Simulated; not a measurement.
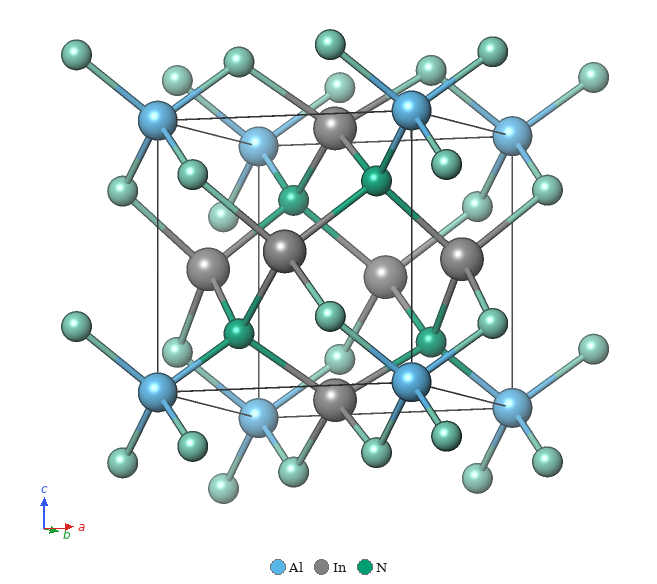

The figure gives a ball-and-stick picture of the atoms, viewed from a general direction. The box is the conventional unit cell; atoms on or close to its faces, edges and corners are drawn wherever they repeat. Every bond is drawn to its end, so some atoms lie outside the box, in fainter colours.

AlIn3N4, space group P-43m (No. 215), a = 4.83 Å, b = 4.83 Å, c = 4.83 Å, α = 90.00°, β = 90.00°, γ = 90.00°.

Method used: DFT r2SCAN, scalar-relativistic, plane waves, PAW. It ran with plane waves up to 500 eV, a 6×6×6 sampling of the Brillouin zone, Gaussian smearing of 0.02 eV, no spin polarisation.

Is the electronic structure metallic or gapped?

Answer. A semiconductor at this level, with a gap of 0.84 eV on the k-mesh (the true edges may lie between mesh points, so the gap can be somewhat smaller).

Source of the structure: a structure listed in the Materials Project, with elements exchanged, so it need not be a known form of the compound. What is shown is the relaxed result from DFT r2SCAN, scalar-relativistic, plane waves, PAW.

Time and hardware: the r2SCAN cell relaxation behind this (8 atoms in its input) needed 20 s of wall time on 2 threads of Arm Neoverse V1, with a peak memory of 0.55 GiB. The host was shared with other jobs. The program was a development build.
